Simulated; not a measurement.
# Single-point calculation of YbGa15P16 (part 1 of 3)

- system: YbGa15P16 (defect cell, 32 atoms in the cell)
- method: DFT PBE+U, scalar-relativistic, plane waves, PAW, Ueff = 6 eV on Yb f, spin-polarised

The structure derives from a Materials Project entry. It belongs to a series of runs on one base structure; here: search for the state of the open shells. Figures and captions count atoms from 1; the log counts them from 0 in places.

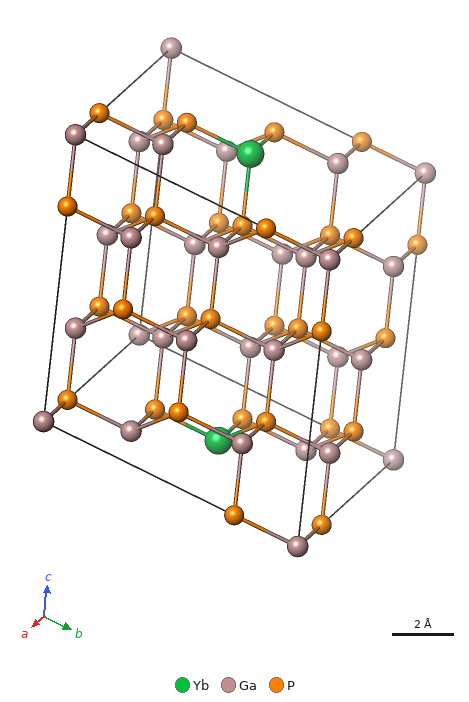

Fig. 1: The structure (ball-and-stick view of the cell of the calculation, seen slightly off an axis). An atom can appear more than once, as a periodic image.

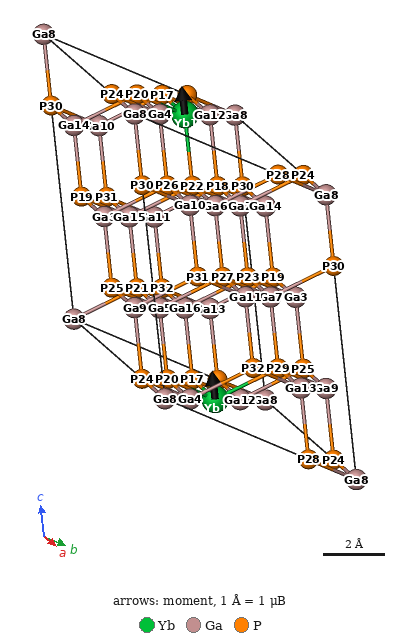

Fig. 2: Magnetic moments of the sites as black arrows (ball-and-stick view of the cell of the calculation, seen slightly off an axis; atoms are numbered from 1 in the order of the input); small moments hardly show. The run is collinear, so the axis drawn is arbitrary. Site moments: Yb1 (0.97 μB). They are counted near the atoms and needn't add up to the moment of the cell.

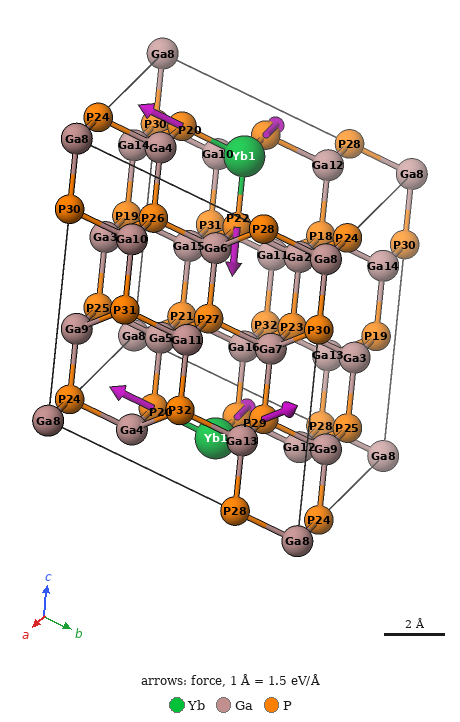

Fig. 3: Forces on the atoms as pink arrows (ball-and-stick view of the cell of the calculation, seen slightly off an axis; atoms are numbered from 1 in the order of the input); the smallest are left out. The largest act on P20, P22, P29 (2.55 eV/Å); P17 (2.49 eV/Å). 

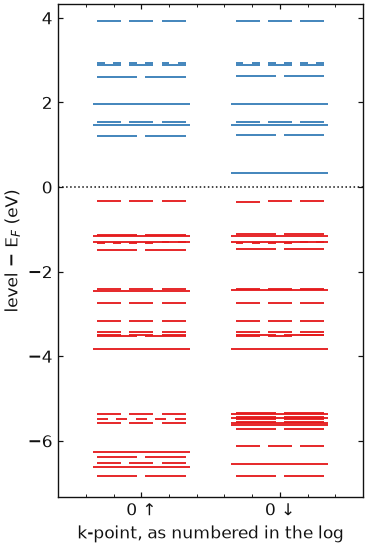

Fig. 4: Kohn–Sham levels near the Fermi level (dotted) at the few k-points that the log prints; levels within 0.02 eV of each other stand side by side. Among these points the highest filled and lowest empty levels are 0.66 eV apart, which is the gap on the mesh.

The input that produced these results follows, with the program's output.

**The input**
```yaml
crystal:
  lattice:
    - [-5.5051169769, 5.5051169769, 5.5051169769]
    - [5.5051169769, -5.5051169769, 5.5051169769]
    - [5.5051169769, 5.5051169769, -5.5051169769]
  atoms:
    - { symbol: Yb, position: [0.5, 0.5, 0.0], spin: 1.0 }
    - { symbol: Ga, position: [0.5, 0.75, 0.75] }
    - { symbol: Ga, position: [0.5, 0.0, 0.5] }
    - { symbol: Ga, position: [0.75, 0.25, 0.0] }
    - { symbol: Ga, position: [0.5, 0.25, 0.25] }
    - { symbol: Ga, position: [0.75, 0.5, 0.75] }
    - { symbol: Ga, position: [0.75, 0.75, 0.5] }
    - { symbol: Ga, position: [0.0, 0.0, 0.0] }
    - { symbol: Ga, position: [0.75, 0.0, 0.25] }
    - { symbol: Ga, position: [0.0, 0.25, 0.75] }
    - { symbol: Ga, position: [0.0, 0.5, 0.5] }
    - { symbol: Ga, position: [0.25, 0.75, 0.0] }
    - { symbol: Ga, position: [0.0, 0.75, 0.25] }
    - { symbol: Ga, position: [0.25, 0.0, 0.75] }
    - { symbol: Ga, position: [0.25, 0.25, 0.5] }
    - { symbol: Ga, position: [0.25, 0.5, 0.25] }
    - { symbol: P, position: [0.25, 0.5, 0.0] }
    - { symbol: P, position: [0.25, 0.75, 0.75] }
    - { symbol: P, position: [0.25, 0.0, 0.5] }
    - { symbol: P, position: [0.5, 0.25, 0.0] }
    - { symbol: P, position: [0.25, 0.25, 0.25] }
    - { symbol: P, position: [0.5, 0.5, 0.75] }
    - { symbol: P, position: [0.5, 0.75, 0.5] }
    - { symbol: P, position: [0.75, 0.0, 0.0] }
    - { symbol: P, position: [0.5, 0.0, 0.25] }
    - { symbol: P, position: [0.75, 0.25, 0.75] }
    - { symbol: P, position: [0.75, 0.5, 0.5] }
    - { symbol: P, position: [0.0, 0.75, 0.0] }
    - { symbol: P, position: [0.75, 0.75, 0.25] }
    - { symbol: P, position: [0.0, 0.0, 0.75] }
    - { symbol: P, position: [0.0, 0.25, 0.5] }
    - { symbol: P, position: [0.0, 0.5, 0.25] }
  host:
    lattice:
      - [0.0, 2.7525584885, 2.7525584885]
      - [2.7525584885, 0.0, 2.7525584885]
      - [2.7525584885, 2.7525584885, 0.0]
    atoms:
      - { symbol: Ga, position: [0.0, 0.0, 0.0] }
      - { symbol: P, position: [0.25, 0.25, 0.25] }
basis:
  ecutwfc: 420
  xc_grid: 2
kpoints:
  mp_grid: { grid: [1, 1, 1], shift: [0.0, 0.0, 0.0] }
hamiltonian:
  xc: pbe
  hubbard: { sites: [{ species: Yb, l: f, u_eff: 6.0 }] }
scf:
  occupations: { method: gaussian, width: 0.02 }
output:
  forces: true
  stress: false
  eigenvalues: true
  populations: true
  hubbard: { sites: [{ species: Yb, l: f }] }
magnetization:
  spin_polarized: true
```

Run as:
```bash
dft run input.yaml --threads 8 --pin off --max-ram 16384MiB --backend cpu --events-out ev --progress --plain --runs-dir out
```

**Output**
```
Yb: projections on atomic orbitals take those of the free atom [Kr 4d10] 4f14 5s2 5p6 5d0 6s2, of charge +0.00 (hamiltonian.pseudopotentials.projection_atoms); the dataset's partial waves leave at most 1.5e-4 of an orbital's norm unspanned inside its sphere
Ga: projections on atomic orbitals take those of the free atom [Ar] 3d10 4s2 4p1, of charge +0.00 (hamiltonian.pseudopotentials.projection_atoms); the dataset's partial waves leave at most 1.1e-6 of an orbital's norm unspanned inside its sphere
P: projections on atomic orbitals take those of the free atom [Ne] 3s2 3p3, of charge +0.00 (hamiltonian.pseudopotentials.projection_atoms); the dataset's partial waves leave at most 1.0e-7 of an orbital's norm unspanned inside its sphere
Engine: dft, aarch64-unknown-linux-gnu
Pseudopotentials: kind: paw
Pseudopotential: Yb, paw, valence charge 24, recommended cutoff 420 eV (normal), Yb.paw
Pseudopotential: Ga, paw, valence charge 13, recommended cutoff 420 eV (normal), Ga.paw
Pseudopotential: P, paw, valence charge 5, recommended cutoff 420 eV (normal), P.paw
Functional definition: PBE
  parameter kappa = 0.804
  parameter beta = 0.06672455060314922
  exchange = pbe_x(kappa = kappa, mu = beta*pi^2/3)
  correlation = pbe_c(beta = beta)
Crystal: 32 atoms, lattice volume = 667.359 Å³
Basis set: ecut = 420 eV, 13067 PW (Γ), exchange–correlation on 128×128×128 points (8 copies of the dense FFT grid, shifted against one another)
Bands: 182, of which v1, the nominal top of the filled ones, is band 150 counted from 1 (149 counted from 0)
Symmetry: 24 space group operations
Space group: I-43m (ITA 217), of the structure as read, at distance tolerance 8.7e-5 Å
Magnetic group: BNS 217.78 (UNI 1580), of the structure as read, at distance tolerance 8.7e-5 Å
k-points: 1
Non-local potential: Yb, projectors of the file, l = 0: 3, l = 1: 2, l = 2: 2, l = 3: 3
Non-local potential: Ga, projectors of the file, l = 0: 2, l = 1: 2, l = 2: 3, l = 3: 1
Non-local potential: P, projectors of the file, l = 0: 2, l = 1: 2, l = 2: 2
PAW form: soft (Blöchl's): semilocal exchange-correlation on the pseudo side does not see the compensation charge
PAW one-centre angular grid: Yb, 590 points (default); XC on 64 Gauss nodes
PAW one-centre angular grid: Ga, 590 points (default); XC on 64 Gauss nodes
PAW one-centre angular grid: P, 110 points (default); XC on 64 Gauss nodes
Initial density: superposition of atomic densities (chi_scale 0.1, normalization cell)
Starting moments: Σ|m| = 1 μB on 1 of 32 sites
Initial wavefunctions: pseudopotential atomic-orbital guess
Functional: x = pbe(κ = 0.804, μ = 0.2195149727645171), c = pbe(β = 0.06672455060314922)
SCF iter   1: F=—  HF=-82645.056367 eV  |F-HF|=—  |Δ(HF+E_count)|=         —  Δρ=2.98e-2 (↑2.52e-2 ↓2.98e-2)  dr2=2.65e1  dr2_m=1.01e0  M=0.418 μB ∫|m|=0.436 μB  β_m=0.30  ethr=3.10e-3  ⟨swp⟩=7.0  Hψ=1378  notcnv=0  defer=18
preconditioner: auto → Resta (q_TF=auto, 2.387 Å⁻¹)  ε∞=4.6  [insulator: Δε(μ)=1.816 eV  Ē_g=13.040 eV  σ=0.020 eV  W_gap=0.76  n_scr=140 (ndim 8)  ℏωp=24.8 eV  f_vac=0.000  D(μ)=101.79/eV (n_scr^D=1600)  ε∞_Penn≈4.6]
spin=Collinear: Resta preconditioning applied to the charge; magnetization (m = ρ↑ − ρ↓) channel mixes plain (no charge-response kernel on spin).
SCF iter   2: F=—  HF=-82641.294755 eV  |F-HF|=—  |Δ(HF+E_count)|=    3.76e0  Δρ=2.80e-2 (↑2.00e-2 ↓2.80e-2)  dr2=1.41e1  dr2_m=2.40e-1  M=1.000 μB ∫|m|=1.015 μB  β_m=1.00  ethr=3.10e-3  ⟨swp⟩=3.0  Hψ=492  notcnv=0  defer=50
SCF iter   3: F=—  HF=-82641.483366 eV  |F-HF|=—  |Δ(HF+E_count)|=   1.89e-1  Δρ=3.00e-2 (↑1.31e-2 ↓3.00e-2)  dr2=1.12e1  dr2_m=1.34e0  M=0.502 μB ∫|m|=0.518 μB  β_m=0.30  ethr=3.10e-3  ⟨swp⟩=4.0  Hψ=768  notcnv=0  defer=50
SCF iter   4: F=—  HF=-82639.251974 eV  |F-HF|=—  |Δ(HF+E_count)|=    2.23e0  Δρ=1.95e-2 (↑4.85e-3 ↓1.95e-2)  dr2=2.54e0  dr2_m=6.54e-1  M=0.840 μB ∫|m|=0.849 μB  β_m=0.30  ethr=3.10e-3  ⟨swp⟩=2.0  Hψ=613  notcnv=0  defer=50
SCF iter   5: F=—  HF=-82639.490926 eV  |F-HF|=—  |Δ(HF+E_count)|=   2.39e-1  Δρ=2.75e-2 (↑8.46e-3 ↓2.75e-2)  dr2=9.72e0  dr2_m=5.65e-1  M=1.000 μB ∫|m|=1.065 μB  β_m=1.00  ethr=8.48e-4  ⟨swp⟩=3.5  Hψ=755  notcnv=0  defer=50
SCF iter   6: F=—  HF=-82638.895992 eV  |F-HF|=—  |Δ(HF+E_count)|=   5.95e-1  Δρ=2.35e-2 (↑8.86e-3 ↓2.35e-2)  dr2=1.63e0  dr2_m=1.59e0  M=0.841 μB ∫|m|=0.857 μB  β_m=0.30  ethr=8.48e-4  ⟨swp⟩=3.0  Hψ=751  notcnv=0  defer=50
SCF iter   7: F=—  HF=-82638.874208 eV  |F-HF|=—  |Δ(HF+E_count)|=   2.18e-2  Δρ=1.59e-2 (↑6.33e-3 ↓1.59e-2)  dr2=7.32e-1  dr2_m=7.51e-1  M=0.990 μB ∫|m|=1.000 μB  β_m=0.30  ethr=5.44e-4  ⟨swp⟩=2.0  Hψ=598  notcnv=0  defer=50
SCF iter   8: F=—  HF=-82638.859372 eV  |F-HF|=—  |Δ(HF+E_count)|=   1.48e-2  Δρ=7.06e-3 (↑5.30e-3 ↓7.06e-3)  dr2=2.55e-2  dr2_m=2.33e-1  M=1.000 μB ∫|m|=1.015 μB  β_m=0.30  ethr=2.45e-4  ⟨swp⟩=2.0  Hψ=498  notcnv=0  defer=50
SCF iter   9: F=—  HF=-82638.887927 eV  |F-HF|=—  |Δ(HF+E_count)|=   2.86e-2  Δρ=4.52e-3 (↑4.52e-3 ↓6.04e-4)  dr2=1.46e-1  dr2_m=3.57e-2  M=1.000 μB ∫|m|=1.022 μB  β_m=0.30  ethr=8.51e-6  ⟨swp⟩=2.5  Hψ=878  notcnv=0  defer=50
SCF iter  10: F=—  HF=-82638.892431 eV  |F-HF|=—  |Δ(HF+E_count)|=   4.50e-3  Δρ=4.27e-3 (↑3.14e-3 ↓4.27e-3)  dr2=1.23e-2  dr2_m=8.40e-2  M=1.000 μB ∫|m|=1.022 μB  β_m=0.30  ethr=8.51e-6  ⟨swp⟩=3.0  Hψ=649  notcnv=0  defer=50
SCF iter  11: F=—  HF=-82638.899330 eV  |F-HF|=—  |Δ(HF+E_count)|=   6.90e-3  Δρ=2.52e-3 (↑2.52e-3 ↓1.46e-3)  dr2=8.47e-3  dr2_m=2.42e-2  M=1.000 μB ∫|m|=1.027 μB  β_m=0.30  ethr=4.11e-6  ⟨swp⟩=2.0  Hψ=598  notcnv=0  defer=50
SCF iter  12: F=—  HF=-82638.902198 eV  |F-HF|=—  |Δ(HF+E_count)|=   2.87e-3  Δρ=1.88e-3 (↑1.88e-3 ↓1.62e-3)  dr2=4.09e-4  dr2_m=1.87e-2  M=1.000 μB ∫|m|=1.029 μB  β_m=0.30  ethr=2.83e-6  ⟨swp⟩=2.0  Hψ=459  notcnv=0  defer=50
SCF iter  13: F=—  HF=-82638.904277 eV  |F-HF|=—  |Δ(HF+E_count)|=   2.08e-3  Δρ=1.54e-3 (↑1.35e-3 ↓1.54e-3)  dr2=2.70e-4  dr2_m=1.28e-2  M=1.000 μB ∫|m|=1.031 μB  β_m=0.30  ethr=1.37e-7  ⟨swp⟩=3.0  Hψ=613  notcnv=0  defer=50
Mixer restart at iter 13: flushing history
spin-set hold released at iteration 13 (site moments contracting): the magnetisation degrees of freedom join the quasi-Newton model from the next iteration; the mixer history was flushed
SCF iter  14: F=—  HF=-82638.905558 eV  |F-HF|=—  |Δ(HF+E_count)|=   1.28e-3  Δρ=1.08e-3 (↑1.03e-3 ↓1.08e-3)  dr2=4.03e-5  dr2_m=6.81e-3  M=1.000 μB ∫|m|=1.033 μB  β_m=0.65  ethr=9.05e-8  ⟨swp⟩=2.5  Hψ=625  notcnv=0  defer=50
SCF iter  15: F=—  HF=-82638.911790 eV  |F-HF|=—  |Δ(HF+E_count)|=   6.23e-3  Δρ=2.17e-3 (↑2.83e-4 ↓2.17e-3)  dr2=4.70e-2  dr2_m=5.47e-3  M=1.000 μB ∫|m|=1.038 μB  β_m=0.26  ethr=1.35e-8  ⟨swp⟩=4.0  Hψ=1071  notcnv=0  defer=50  recentre
SCF iter  16: F=—  HF=-82638.907414 eV  |F-HF|=—  |Δ(HF+E_count)|=   4.38e-3  Δρ=3.72e-4 (↑2.59e-4 ↓3.72e-4)  dr2=1.33e-4  dr2_m=6.09e-4  M=1.000 μB ∫|m|=1.038 μB  β_m=0.66  ethr=1.35e-8  ⟨swp⟩=4.0  Hψ=936  notcnv=0  defer=50
SCF iter  17: F=—  HF=-82638.907553 eV  |F-HF|=—  |Δ(HF+E_count)|=   1.40e-4  Δρ=1.58e-4 (↑5.96e-5 ↓1.58e-4)  dr2=3.70e-4  dr2_m=1.53e-5  M=1.000 μB ∫|m|=1.042 μB  β_m=0.71  ethr=1.35e-8  ⟨swp⟩=3.0  Hψ=886  notcnv=0  defer=50
SCF iter  18: F=—  HF=-82638.907533 eV  |F-HF|=—  |Δ(HF+E_count)|=   2.02e-5  Δρ=9.49e-5 (↑1.08e-5 ↓9.49e-5)  dr2=7.93e-5  dr2_m=1.11e-5  M=1.000 μB ∫|m|=1.042 μB  β_m=0.74  ethr=1.35e-8  ⟨swp⟩=3.0  Hψ=631  notcnv=0  defer=50
SCF iter  19: F=—  HF=-82638.907529 eV  |F-HF|=—  |Δ(HF+E_count)|=   4.27e-6  Δρ=4.58e-6 (↑1.95e-6 ↓4.58e-6)  dr2=2.16e-7  dr2_m=4.08e-8  M=1.000 μB ∫|m|=1.042 μB  β_m=0.73  ethr=1.35e-8  ⟨swp⟩=2.0  Hψ=614  notcnv=0  defer=50
SCF iter  20: F=—  HF=-82638.907529 eV  |F-HF|=—  |Δ(HF+E_count)|=   1.52e-8  Δρ=6.41e-6 (↑9.15e-7 ↓6.41e-6)  dr2=3.09e-7  dr2_m=7.71e-8  M=1.000 μB ∫|m|=1.042 μB  β_m=0.73  ethr=3.34e-11  ⟨swp⟩=16.0  Hψ=2153  notcnv=0
SCF iter  21: F=—  HF=-82638.907529 eV  |F-HF|=—  |Δ(HF+E_count)|=   1.16e-8  Δρ=3.76e-6 (↑2.97e-7 ↓3.76e-6)  dr2=1.21e-7  dr2_m=2.04e-8  M=1.000 μB ∫|m|=1.042 μB  β_m=0.86  ethr=7.24e-11  ⟨swp⟩=2.0  Hψ=353  notcnv=0
SCF iter  22: F=-82638.907529 eV  HF=-82638.907529 eV  |F-HF|=1.56e-9  |Δ(HF+E_count)|=   1.34e-9  Δρ=3.40e-7 (↑2.03e-7 ↓3.40e-7)  dr2=1.28e-9  dr2_m=1.10e-10  M=1.000 μB ∫|m|=1.042 μB  ethr=3.34e-11  ⟨swp⟩=5.0  Hψ=1278  notcnv=0
SCF 1 converged in 22 iterations: F = -82638.907529 eV  dr2 = 1.28e-9
  greatest PAW one-centre occupation: 0.997 electrons in one spin orbital (limit 2), on the Yb atom at site 0 (counted from 0), in its partial waves of l = 0
Symmetry: 6 space group operations
Initial density: read from a saved state, or passed on in memory by an earlier SCF of this step, an earlier step, the calling program or the single point that the run made first
Starting moments: Σ|m| = 1 μB on 1 of 32 sites; this step starts from the density that it was given
iter 1 solved again at ethr=2.57e-12 eV; its pass at ethr=3.34e-7 eV (dr2=7.69e-9 eV) is discarded
```

Cost: the PBE+U single point behind this (32 atoms in its input) took 2.2 min of wall time on 8 threads of Arm Neoverse V2, with a peak memory of 1.2 GiB. The machine was shared, and the program was a development build.
